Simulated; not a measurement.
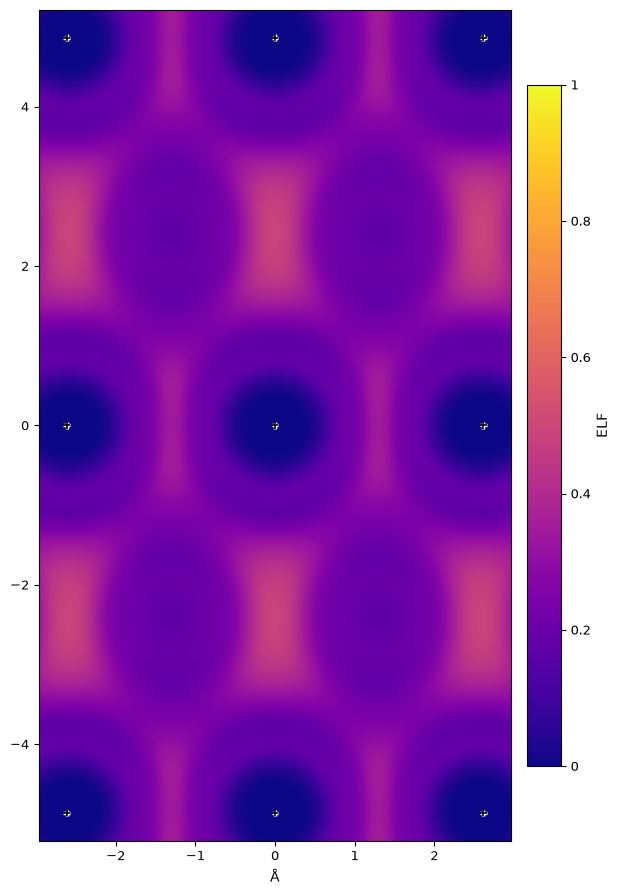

The ELF on a plane through atoms (crosses mark nuclei in the plane).

The calculation used Kohn-Sham DFT of a periodic cell, r2SCAN, built-in PAW.

Candidates:
A. MnAu, a = 3.17 Å, b = 3.17 Å, c = 3.29 Å, α = 90.00°, β = 90.00°, γ = 90.00°. Space group P4/mmm; a cell that goes back to a database of computed crystals (as listed there, or changed since), not necessarily the ambient phase; spin-polarised.
B. Zn, a = 2.62 Å, b = 2.62 Å, c = 4.86 Å, α = 90.00°, β = 90.00°, γ = 120.00°. Space group P6₃/mmc.
C. MoW, a = 3.22 Å, b = 4.56 Å, c = 4.57 Å, α = 90.00°, β = 90.00°, γ = 90.00°. Space group Cmmm; a cell that goes back to a database of computed crystals (as listed there, or changed since), not necessarily the ambient phase; computed pressure about −16 GPa in this cell.

**Which candidate gave the map?**

Candidate B: Zn on the (100) plane of the conventional cell, which holds Zn. Zn–Zn (2.62 Å): the ELF is about 0.35 at the midpoint.

Timing: 3 timed runs behind this (r2SCAN single point; inputs of 2 atoms) took 4 to 11 s of wall time each, on 1 to 2 threads of AMD EPYC 7R43 (Zen 3) or Intel Xeon at 2.3 GHz. The hosts were shared, so the times are rough. The program was a development build.
